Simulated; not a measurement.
## A series of single points on Ti

System: Ti (I4/mmm, 1 atom in the cell).
Method: DFT PBE, scalar-relativistic, plane waves, PAW, no spin polarisation.

The 5 runs differ only in the geometry, by a strain of the cell at fixed fractional positions. Against run 3, the strain is εxx = η and εyy = η. The structure derives from an entry of the Crystallography Open Database.

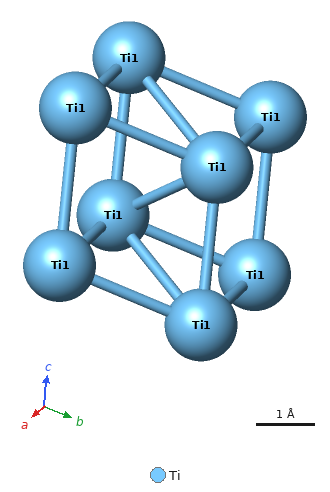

Figure 1. The structure of run 3 (ball-and-stick view of the cell of the calculation, seen slightly off an axis; atoms are numbered from 1 in the order of the input).

**Input of run 3**
```yaml
crystal:
  lattice:
    - [-1.641, 1.641, 1.50972]
    - [1.641, -1.641, 1.50972]
    - [1.641, 1.641, -1.50972]
  atoms:
    - { symbol: Ti, position: [0.0, 0.0, 0.0] }
basis:
  ecutwfc: 420
kpoints:
  mp_grid: { grid: [14, 14, 14] }
hamiltonian:
  xc: pbe
scf:
  occupations: { method: gaussian, width: 0.15 }
output:
  forces: true
  stress: true
  eigenvalues: true
```

Command:
```bash
dft run input.yaml --threads 1 --pin off --max-ram 2560MiB --backend cpu --events-out ev --progress --plain --runs-dir out
```

Run 4 differs from it as follows:
```diff
-    - [-1.641, 1.641, 1.50972]
-    - [1.641, -1.641, 1.50972]
-    - [1.641, 1.641, -1.50972]
+    - [-1.70664, 1.70664, 1.50972]
+    - [1.70664, -1.70664, 1.50972]
+    - [1.70664, 1.70664, -1.50972]
```

**Results, with one run withheld**

| run | strain parameter η (%) | free energy per atom, from the lowest run given (meV) | pressure (GPa) |
| --- | --- | --- | --- |
| 1 | −8.0000 | 307.69 | 34.46 |
| 2 | −4.0000 | 106.28 | 19.01 |
| 3 | 0.0000 | 0.00 | 7.12 |
| 4 | 4.0000 | ? | ? |
| 5 | 8.0000 | 21.06 | −8.39 |

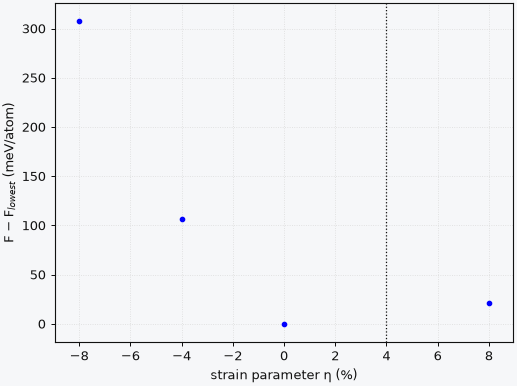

Figure 2. Free energy per atom of the runs given; the dotted line marks run 4.

Fit the runs given and predict run 4.

A quadratic polynomial in the coordinate, fitted to the 4 runs given, misses them by at most 3.76 meV per atom. With x = η + 1.0000, it reads F = 17.578 − 23.007 x + 2.6051 x² (meV per atom). At run 4 it gives −32.33 meV per atom, and the run itself gives −24.95. The fit has its minimum at η = 3.4158 %.

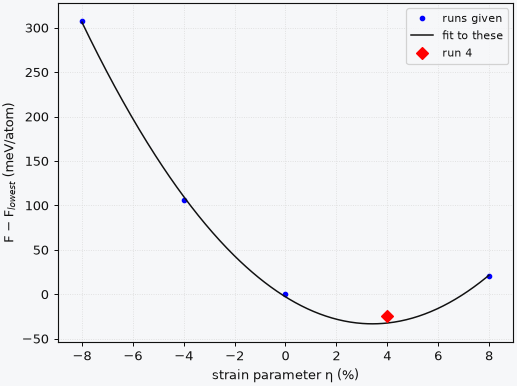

Figure 3. The fit and the withheld run.

**Output, shortened to warnings, some set-up lines, iterations and results (run 4)**
```
Basis set: ecut = 420 eV, 349 PW (Γ), exchange–correlation on 40×40×40 points (8 copies of the dense FFT grid, shifted against one another)
Symmetry: 16 space group operations
k-points: 244 of 2744
Initial density: superposition of atomic densities (neutral atoms: chi_scale 0, normalization atom), corrected by the library's trained network
[...]
SCF iter   1: F=—  HF=-2499.578793 eV  |F-HF|=—  |Δ(HF+E_count)|=         —  Δρ=2.66e-3  dr2=1.14e-3  ethr=1.77e-3  ⟨swp⟩=4.4  Hψ=12760  notcnv=0
SCF iter   2: F=—  HF=-2499.578453 eV  |F-HF|=—  |Δ(HF+E_count)|=   3.40e-4  Δρ=1.33e-3  dr2=1.57e-4  ethr=9.46e-6  ⟨swp⟩=1.9  Hψ=5455  notcnv=0
SCF iter   3: F=—  HF=-2499.578436 eV  |F-HF|=—  |Δ(HF+E_count)|=   1.72e-5  Δρ=5.55e-4  dr2=1.93e-5  ethr=1.30e-6  ⟨swp⟩=2.7  Hψ=3945  notcnv=0
SCF iter   4: F=—  HF=-2499.578451 eV  |F-HF|=—  |Δ(HF+E_count)|=   1.50e-5  Δρ=1.47e-4  dr2=1.24e-6  ethr=1.60e-7  ⟨swp⟩=2.0  Hψ=2817  notcnv=0
SCF iter   5: F=-2499.578453 eV  HF=-2499.578453 eV  |F-HF|=3.01e-8  |Δ(HF+E_count)|=   1.44e-6  Δρ=1.83e-5  dr2=1.15e-8  ethr=1.03e-8  ⟨swp⟩=2.0  Hψ=2918  notcnv=0
SCF iter   6: F=-2499.578453 eV  HF=-2499.578453 eV  |F-HF|=5.23e-11  |Δ(HF+E_count)|=   3.15e-8  Δρ=1.16e-6  dr2=1.02e-10  ethr=9.57e-11  ⟨swp⟩=2.0  Hψ=7444  notcnv=0
SCF 1 converged in 6 iterations: F = -2499.578453 eV  dr2 = 1.02e-10
SCF converged after 6 iterations
Free energy (F): -2499.578453 eV
Harris-Foulkes:  -2499.578453 eV  (|F-HF|=5.23e-11)
Internal energy: -2499.553412 eV  (E = F + TS)
E sigma→0 (E₀):  -2499.565932 eV
Entropy (-TS):   -0.025041 eV (-25.041 meV/atom)
Fermi energy:    12.965327 eV
--- Per-component energies (eV) ---
  E_band       = -159.322576
  E_kinetic    = 272.337170
  E_local      = -821.310320  (includes V_loc(G=0)·N_el)
  E_nonlocal   = 8.357208
  E_hartree    = 337.064436
  E_xc         = -97.317934
  E_vxc        = -121.738744  (∫ρ·V_xc dr)
  E_paw        = -1047.713900  (= ΣΔE_a)
  E_vpaw       = -171.097156  (= ΣTr[D̂ρ^β])
  E_aug_tail   = 0.000118  (compensation charges beyond the density's cutoff)
  E_ewald      = -1150.970191
  E_smearing   = -0.025041  (= −TS)
  E_closure    = 0.000000  (closes the sum)
  Σ components = -2499.578453   (vs F -2499.578453, Δ=0.00e0)
--- Forces (eV/Å), atoms counted from 1 ---
  atom   1  Ti    -0.00000000     0.00000000     0.00000000
  max |Σ_I F_I| component: 3.39e-32 eV/Å
--- Stress (GPa, compression-positive) ---
       -1.501757      -0.000000       0.000000
       -0.000000      -1.501757       0.000000
        0.000000       0.000000      -2.546494
  P = ⅓ Tr σ = -1.8500 GPa (-18.500 kbar)
```

Cost: 5 timed runs behind this (PBE single point) needed 1.1 to 2.3 s of wall time each (median 2.1 s), on one thread of Intel Xeon at 2.7 GHz. The hosts were shared, so the times are rough. The program was a development build.
